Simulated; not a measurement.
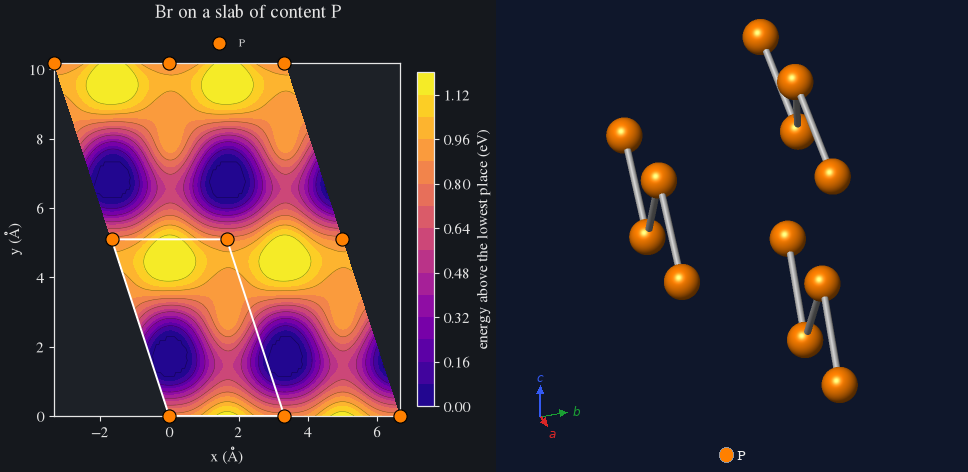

The picture above shows the energy of the adatom over the surface cell, seen from above for Br on a slab of content P. The map is interpolated from a 4×4 grid and repeated; circles mark the atoms within 1 Å of the top, the white lines the surface cell, whose origin is the highest atom. The clean slab (repeated in the plane, vacuum cut away) is drawn beside the plot.

Structure:
```xyz
12
Lattice="6.6450 0.0000 0.0000 -1.6613 5.0958 0.0000 0.0000 0.0000 22.6511" Properties=species:S:1:pos:R:3 pbc="T T T"
P     1.6612    4.0116    8.5001
P     4.9837    4.0116    8.5001
P     0.0000    4.0116    9.9842
P     3.3225    4.0116    9.9842
P     1.6612    1.0842   10.5835
P     4.9837    1.0842   10.5835
P    -0.0002    0.9774   12.0751
P     3.3223    0.9774   12.0751
P     1.6560    3.8829   12.4287
P     4.9785    3.8829   12.4287
P    -0.0067    3.5093   13.8038
P     3.3158    3.5093   13.8038
```

How it was computed, with an electronic-structure code: energy and height of an adatom over a grid of places on the top face of the given rigid slab, only its height relaxed, places count in fractions of the surface's own cell from its highest atom, energies count from the lowest place, plane waves with PAW datasets, Γ-centred k mesh. Level: PBE with D3(BJ), no spin polarisation.

- wave cutoff: 420 eV
- k mesh: 5×6×1
- occupations: Gaussian
- smearing width: 0.1 eV
- boundary: dipole corrected
- surface cell: (2, 1)

### Where does the adatom sit lowest, and where highest?

The lowest grid place is (0.25, 0.25) in fractions of the surface cell, with the adatom 1.81 Å high, and (0, 0.25) is as low within 0.02 eV; the highest is (0.5, 0), 1.18 eV above it, at a height of 2.17 Å.

### How does the place on top of the highest atom compare?

On top of the highest surface atom it lies 0.85 eV above the lowest place.

### What adsorption energy does the calculation give at the best place?

The adsorption energy at the lowest place is −2.45 eV, counted from the clean slab and the free adsorbate.

Keep in mind: no spin polarisation, a magnetic state may lie lower; xc potential rough in thin density.

Time and hardware: 17 timed runs behind this (PBE+D3(BJ) relaxation; inputs of 12 to 13 atoms) needed 42 s to 2.8 min of wall time each (median 75 s), on 2 to 4 threads of Intel Xeon 6975P-C (Granite Rapids) or Intel Xeon Platinum 8375C (Ice Lake). Launch command of the longest: `dft run input.yaml --threads 2 --pin off --max-ram 5120MiB --backend cpu --events-out ev --progress --plain --runs-dir out`. The hosts were shared with other jobs. The program was a development build.
